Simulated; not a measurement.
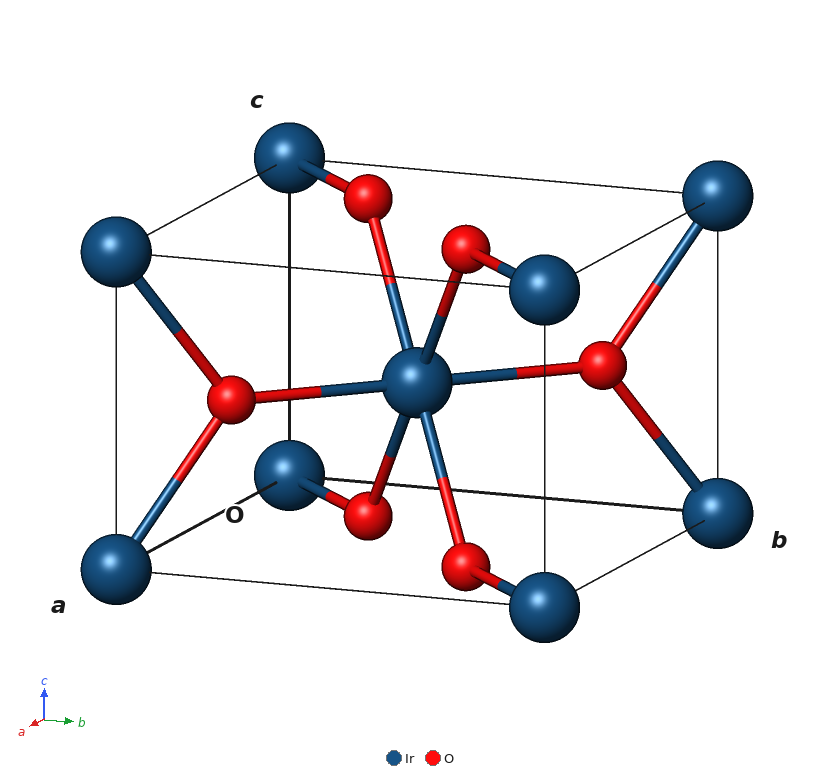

For IrO2, the geometry relaxed with the program, DFT PBE+D3(BJ), scalar-relativistic, plane waves, PAW: one unit cell is drawn above. Symmetry computed with spglib at a tolerance of 0.002 Å; standard conventional cell.

```xyz
6
Lattice="4.5029 0.0000 0.0000 0.0000 4.5029 0.0000 0.0000 0.0000 3.1722" Properties=species:S:1:pos:R:3 pbc="T T T"
Ir    2.2515    2.2515    1.5861
Ir    0.0000    0.0000    0.0000
O     3.1136    3.1136    0.0000
O     3.6407    0.8622    1.5861
O     1.3893    1.3893    0.0000
O     0.8622    3.6407    1.5861
```

What is its point group?

Answer. 4/mmm (D4h), order 16, tetragonal system: one fourfold axis, four twofold axes, five mirror planes, an inversion centre.

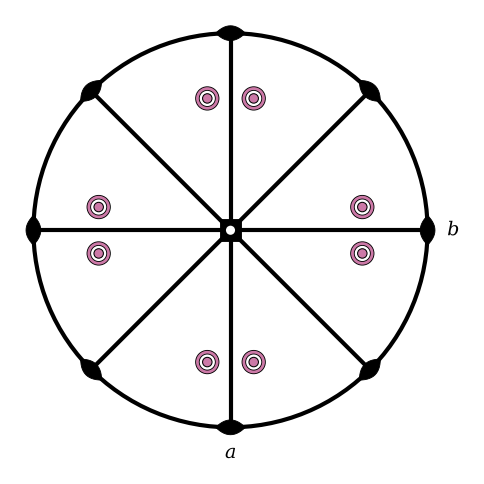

Stereographic projection: filled dots lie in the upper hemisphere, open rings in the lower; heavy lines are mirror planes (a heavy rim: a mirror in the plane of the page); lens, triangle, square and hexagon are 2-, 3-, 4- and 6-fold axes, a lens in an open square is −4, a triangle in an open hexagon −6; thin dashed diameters join the ends of axes that lie in the page; a small open circle marks inversion. The poles are one general form. The c axis points at the viewer.

What does this class allow?

Answer. Class 4/mmm is centrosymmetric, so neither piezoelectric nor pyroelectric; it is not chiral. Its Laue class is 4/mmm.

Time and hardware: the PBE+D3(BJ) cell relaxation behind this (6 atoms in its input) took 48 s of wall time on one thread of Arm Neoverse V1, with a peak memory of 0.45 GiB. The command was `dft run input.yaml --threads 1 --pin off --max-ram 2048MiB --backend cpu --events-out ev --progress --plain --runs-dir out`. The host was shared, so the time is rough. The program was a development build.
